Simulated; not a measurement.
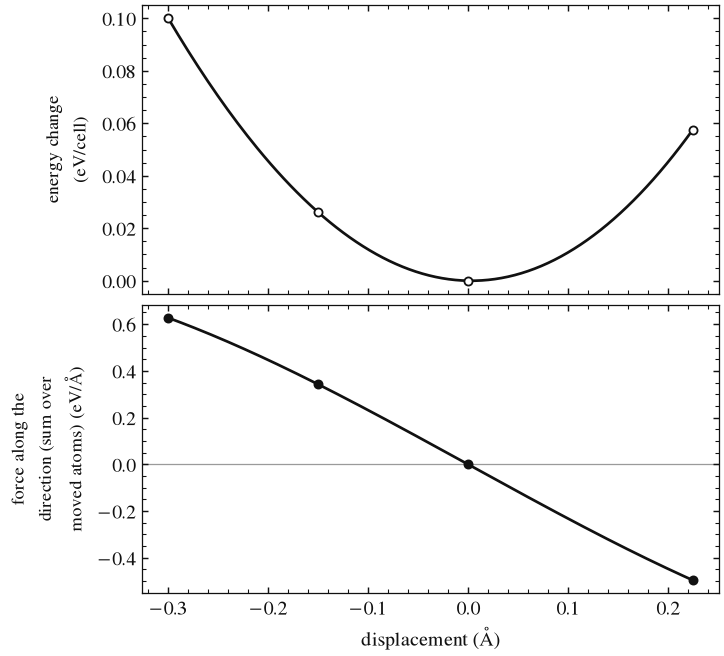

**Figure.** Energy change and force along the direction (sum over moved atoms) against displacement for HgTe, space group Fm-3m (No. 225).

The energy rises on both sides of the starting structure, which is therefore the lowest of these points. The energy change is 0.1000 eV/cell at displacement −0.300 Å and 0.0576 eV/cell at 0.225 Å; the lowest computed point is at displacement 0.000 Å (0.0000 eV/cell). The force along the direction (sum over moved atoms) falls from 0.63 eV/Å at displacement −0.300 Å to −0.50 eV/Å at 0.225 Å, and changes sign near 0.00 Å.

How it was computed, with an electronic-structure code: all atoms of one element of a crystal moved along a line, all else fixed, by plane-wave density functional theory with PAW datasets, free energies less that of the undisturbed cell; scalar-relativistic. Level: PBEsol, no spin polarisation.

- wave cutoff: 420 eV
- k mesh: 18×18×18
- occupations: Gaussian
- smearing width: 0.15 eV
- k shift: (0, 0, 0) (mesh steps)
- start: relaxed
- moved element: Te
- direction: (0.5774, 0.5774, 0.5774) (Cartesian unit vector)

The given structure:
```
CELL_PARAMETERS angstrom
0.00000 3.00315 3.00315
3.00315 0.00000 3.00315
3.00315 3.00315 0.00000
ATOMIC_POSITIONS crystal
Hg 0.00000 0.00000 0.00000
Te 0.50000 0.50000 0.50000
```

Time and hardware: 4 of the runs behind this (PBEsol single point; inputs of 2 atoms) took 7.2 to 47 s of wall time each, on one thread of Intel Xeon Platinum 8375C (Ice Lake). Launch command: `dft run input.yaml --threads 1 --pin off --max-ram 2560MiB --backend cpu --events-out ev --progress --plain --runs-dir out`. The hosts were shared, and the program was a development build.
